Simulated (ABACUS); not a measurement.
## Single-point calculation at one volume of an equation of state, with input and output: Ti (part 2 of 2)

The same run, continued: Ti (P6₃/mmc, 2 atoms in the cell); Kohn-Sham DFT of a periodic cell, PBEsol, PseudoDojo NC SR 0.4.1 PBEsol standard, no spin polarisation (ABACUS 3.10.1); cutoff 1142.88 eV, 10×10×6 k-mesh, fermi-dirac of 0.05 eV. The structure derives from an entry of the Crystallography Open Database. It belongs to a series of runs on one base structure; here: volume scaled by 1.04.

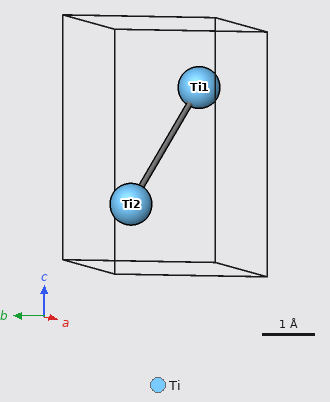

Figure 1. The structure (ball-and-stick view of the cell of the calculation, seen at an oblique angle; atoms are numbered from 1 in the order of the input). An atom can appear more than once, as a periodic image.

## Output, continued
```
----------------------------------------------------------
 E_KohnSham     -237.1960469219      -3227.2177812137
 E_Harris       -237.3176039548      -3228.8716494929
 E_Fermi        0.9159612966         12.4622927817
----------------------------------------------------------

 PW ALGORITHM --------------- ION=   1  ELEC=   4--------------------------------

 Density error is 2.66544521693e-05
                          Error Threshold = 1.69530914835e-06
----------------------------------------------------------
     Energy           Rydberg                 eV
----------------------------------------------------------
 E_KohnSham     -237.1963427381      -3227.2218059989
 E_Harris       -237.2172781690      -3227.5066471493
 E_Fermi        0.9141322558         12.4374074049
----------------------------------------------------------

 PW ALGORITHM --------------- ION=   1  ELEC=   5--------------------------------

 Density error is 6.3986951059e-06
                          Error Threshold = 1.11060217372e-07
----------------------------------------------------------
     Energy           Rydberg                 eV
----------------------------------------------------------
 E_KohnSham     -237.1963424408      -3227.2218019540
 E_Harris       -237.2041573500      -3227.3281292482
 E_Fermi        0.9140824759         12.4367301136
----------------------------------------------------------

 PW ALGORITHM --------------- ION=   1  ELEC=   6--------------------------------

 Density error is 2.2413286466e-07
                          Error Threshold = 2.66612296079e-08
----------------------------------------------------------
     Energy           Rydberg                 eV
----------------------------------------------------------
 E_KohnSham     -237.1963433874      -3227.2218148328
 E_Harris       -237.1957955253      -3227.2143607867
 E_Fermi        0.9140997838         12.4369655997
----------------------------------------------------------

 PW ALGORITHM --------------- ION=   1  ELEC=   7--------------------------------

 Density error is 1.79180191719e-08
                          Error Threshold = 9.33886936082e-10
----------------------------------------------------------
     Energy           Rydberg                 eV
----------------------------------------------------------
 E_KohnSham     -237.1963434179      -3227.2218152477
 E_Harris       -237.1954689528      -3227.2099175395
 E_Fermi        0.9140924200         12.4368654112
----------------------------------------------------------

 PW ALGORITHM --------------- ION=   1  ELEC=   8--------------------------------

 Density error is 3.3117635757e-09
                          Error Threshold = 7.46584132161e-11
----------------------------------------------------------
     Energy           Rydberg                 eV
----------------------------------------------------------
 E_KohnSham     -237.1963434216      -3227.2218152987
 E_KS(sigma->0) -237.1956079035      -3227.2118080610
 E_Harris       -237.1969008559      -3227.2293995818
 E_band         -24.7307147807       -336.4786366306
 E_one_elec     -85.5981250899       -1164.6222393388
 E_Hartree      49.7314987461        676.6317530275
 E_xc           -34.4422877659       -468.6113657718
 E_Ewald        -166.8859582757      -2270.5999487402
 E_entropy(-TS) -0.0014710363        -0.0200144753
 E_descf        0.0000000000         0.0000000000
 E_exx          0.0000000000         0.0000000000
 E_Fermi        0.9141072073         12.4370666018
----------------------------------------------------------

 charge density convergence is achieved
 final etot is -3227.2218153 eV
 EFERMI = 12.437066602 eV

 STATE ENERGY(eV) AND OCCUPATIONS    NSPIN == 1
 1/14 kpoint (Cartesian) = 0.0000 0.0000 0.0000 (3249 pws)
       1       -44.2524     0.00333333
       2       -44.1406     0.00333333
       3       -20.9043     0.00333333
       4       -20.3515     0.00333333
       5       -20.3515     0.00333333
       6       -20.3019     0.00333333
       7       -20.2651     0.00333333
       8       -20.2651     0.00333333
       9        6.37235     0.00333333
      10        9.87956     0.00333333
      11        13.0642    1.18994e-08
      12        13.1956    8.60175e-10
      13        13.1956    8.60175e-10
      14        13.2931    1.22409e-10
      15        13.6566    8.51593e-14
      16        13.6566    8.51593e-14

 2/14 kpoint (Cartesian) = -0.033458 0.019317 0.0000 (3221 pws)
       1       -44.2444      0.0200000
       2       -44.1374      0.0200000
       3       -20.8858      0.0200000
       4       -20.3892      0.0200000
       5       -20.3641      0.0200000
       6       -20.3098      0.0200000
       7       -20.3043      0.0200000
       8       -20.2702      0.0200000
       9        6.63837      0.0200000
      10        10.0879      0.0200000
      11        12.6324    0.000394080
      12        12.8092    1.17169e-05
      13        13.3803    1.28352e-10
      14        13.4991    1.19244e-11
      15        13.6113    1.26419e-12
      16        13.8206    1.92040e-14

 3/14 kpoint (Cartesian) = -0.066916 0.038634 0.0000 (3214 pws)
       1       -44.2228      0.0200000
       2       -44.1297      0.0200000
       3       -20.8341      0.0200000
       4       -20.4889      0.0200000
       5       -20.4044      0.0200000
       6       -20.3957      0.0200000
       7       -20.3339      0.0200000
       8       -20.2848      0.0200000
       9        7.39028      0.0200000
      10        10.5820      0.0200000
      11        11.8883      0.0199997
      12        12.2827      0.0191281
      13        13.2183    3.27763e-09
      14        13.5366    5.63582e-12
      15        13.5748    2.62541e-12
      16        14.0300    2.91973e-16

 4/14 kpoint (Cartesian) = -0.10037 0.057951 0.0000 (3208 pws)
       1       -44.1941      0.0200000
       2       -44.1220      0.0200000
       3       -20.7602      0.0200000
       4       -20.6135      0.0200000
       5       -20.5231      0.0200000
       6       -20.4331      0.0200000
       7       -20.3734      0.0200000
       8       -20.3044      0.0200000
       9        8.47461      0.0200000
      10        10.8690      0.0200000
      11        11.2610      0.0200000
      12        11.9235      0.0199993
      13        13.1315    1.86069e-08
      14        13.2205    3.13637e-09
      15        13.2995    6.45875e-10
      16        14.6643    9.01991e-22

 5/14 kpoint (Cartesian) = -0.13383 0.077268 0.0000 (3204 pws)
       1       -44.1678      0.0200000
       2       -44.1188      0.0200000
       3       -20.7150      0.0200000
       4       -20.6838      0.0200000
       5       -20.6158      0.0200000
       6       -20.4623      0.0200000
       7       -20.4220      0.0200000
       8       -20.3209      0.0200000
       9        9.57178      0.0200000
      10        10.6740      0.0200000
      11        10.8606      0.0200000
      12        11.8010      0.0199999
      13        12.9961    2.78997e-07
      14        13.0930    4.01671e-08
      15        13.3986    8.89526e-11
      16        15.3313    1.45103e-27

 6/14 kpoint (Cartesian) = 0.16729 0.28975 0.0000 (3206 pws)
       1       -44.1559      0.0100000
       2       -44.1195      0.0100000
       3       -20.7538      0.0100000
       4       -20.6505      0.0100000
       5       -20.6445      0.0100000
       6       -20.4733      0.0100000
       7       -20.4506      0.0100000
       8       -20.3273      0.0100000
       9        10.1660      0.0100000
      10        10.4309      0.0100000
      11        10.7237      0.0100000
      12        11.7809     0.00999998
      13        12.9158    6.95050e-07
      14        13.0171    9.16820e-08
      15        13.5467    2.30138e-12
      16        15.5999    3.37510e-30

[... levels at 8 further k points ...]

------------------------------------------------------------------------------------------
 TOTAL-FORCE (eV/Angstrom)
------------------------------------------------------------------------------------------
                       Ti1         0.0000000000         0.0000000000         0.0000000000
                       Ti2         0.0000000000         0.0000000000         0.0000000000
------------------------------------------------------------------------------------------

----------------------------------------------------------------
 TOTAL-STRESS (KBAR)
----------------------------------------------------------------
       -90.7953675712         0.0000000018         0.0000000000
         0.0000000018       -90.7953675719        -0.0000000000
        -0.0000000000         0.0000000000       -95.9593700790
----------------------------------------------------------------
 TOTAL-PRESSURE: -92.516702 KBAR

 --------------------------------------------
 !FINAL_ETOT_IS -3227.2218152986811219 eV
 --------------------------------------------
```

## Standard output
```
ABACUS v3.10.1

               Atomic-orbital Based Ab-initio Computation at UStc

%%%%%%%%%%%%%%%%%%%%%%%%%%%%%%%%%%%%%%%%%%%%%%%%%%%%%%%%%%%%%%%%%%%%%%%%%%%%%%%%%%%%%%%%%%%%%%%%%%%%%%%%%
 Warning: the number of valence electrons in pseudopotential > 4 for Ti: [Ar] 3d2 4s2
 Pseudopotentials with additional electrons can yield (more) accurate outcomes, but may be less efficient.
 If you're confident that your chosen pseudopotential is appropriate, you can safely ignore this warning.
%%%%%%%%%%%%%%%%%%%%%%%%%%%%%%%%%%%%%%%%%%%%%%%%%%%%%%%%%%%%%%%%%%%%%%%%%%%%%%%%%%%%%%%%%%%%%%%%%%%%%%%%%

 UNIFORM GRID DIM        : 36 * 36 * 54
 UNIFORM GRID DIM(BIG)   : 36 * 36 * 54
 ---------------------------------------------------------
 Self-consistent calculations for electrons
 ---------------------------------------------------------
 SPIN    KPOINTS         PROCESSORS  THREADS
 1       56              4           4
 ---------------------------------------------------------
 Use plane wave basis
 ---------------------------------------------------------
 ELEMENT NATOM       XC
 Ti      2
 ---------------------------------------------------------
 Initial plane wave basis and FFT box
 ---------------------------------------------------------
 -------------------------------------------
 SELF-CONSISTENT :
 -------------------------------------------
 START CHARGE      : atomic
 ITER       ETOT/eV          EDIFF/eV         DRHO
 DA1     -3.22660740e+03   0.00000000e+00   1.3274e-01
 DA2     -3.22710526e+03  -4.97858676e-01   3.6321e-02
 DA3     -3.22721778e+03  -1.12520405e-01   4.0687e-04
 DA4     -3.22722181e+03  -4.02478527e-03   2.6654e-05
 DA5     -3.22722180e+03   4.04495900e-06   6.3987e-06
 DA6     -3.22722181e+03  -1.28788051e-05   2.2413e-07
 DA7     -3.22722182e+03  -4.14928024e-07   1.7918e-08
 DA8     -3.22722182e+03  -5.09748110e-08   3.3118e-09
----------------------------------------------------------------
 TOTAL-STRESS (KBAR)
----------------------------------------------------------------
       -90.7953675712         0.0000000018         0.0000000000
         0.0000000018       -90.7953675719        -0.0000000000
        -0.0000000000         0.0000000000       -95.9593700790
----------------------------------------------------------------
 TOTAL-PRESSURE: -92.516702 KBAR
```

The run was set up as follows.

## Input
```
INPUT_PARAMETERS
suffix              Ti
calculation         scf
basis_type          pw
pseudo_dir          ./
symmetry            1
dft_functional      pbesol
ecutwfc             84
pseudo_rcut         7
nspin               1
nbands              16
ks_solver           dav
smearing_method     fd
smearing_sigma      0.00367493
scf_thr             1e-08
scf_nmax            100
mixing_type         broyden
mixing_beta         0.7
cal_force           1
cal_stress          1
kpar                4
```

## File STRU
```
ATOMIC_SPECIES
Ti 47.8670 Ti.upf

LATTICE_CONSTANT
1.8897261246

LATTICE_VECTORS
2.9888202413 0.0000000000 0.0000000000
-1.4944101206 2.5883942563 0.0000000000
0.0000000000 0.0000000000 4.7415860099

ATOMIC_POSITIONS
Direct

Ti
0.0
2
0.6666666667 0.3333333333 0.7500000000 1 1 1
0.3333333333 0.6666666667 0.2500000000 1 1 1
```

## File KPT
```
K_POINTS
0
Gamma
10 10 6 0 0 0
```

Run as:
```bash
OMP_NUM_THREADS=1 mpirun -np 4 abacus > log
```

## Key numbers

```tsv
quantity	value
outcome	converged
space group (tolerance 0.01 Å)	P6₃/mmc (194)
electrons treated	24
free energy	−3227.2218 eV
Fermi energy	12.437 eV
gap on the k-point mesh	none (metallic)
pressure	−9.25 GPa
largest force (length of the vector)	under 0.001 eV/Å
hardware	4 threads of Intel Xeon (Sapphire Rapids), 32 GiB of memory available, shared host
```

The cell is under a tension of 9.3 GPa at this level, so it is not at its volume of zero pressure.
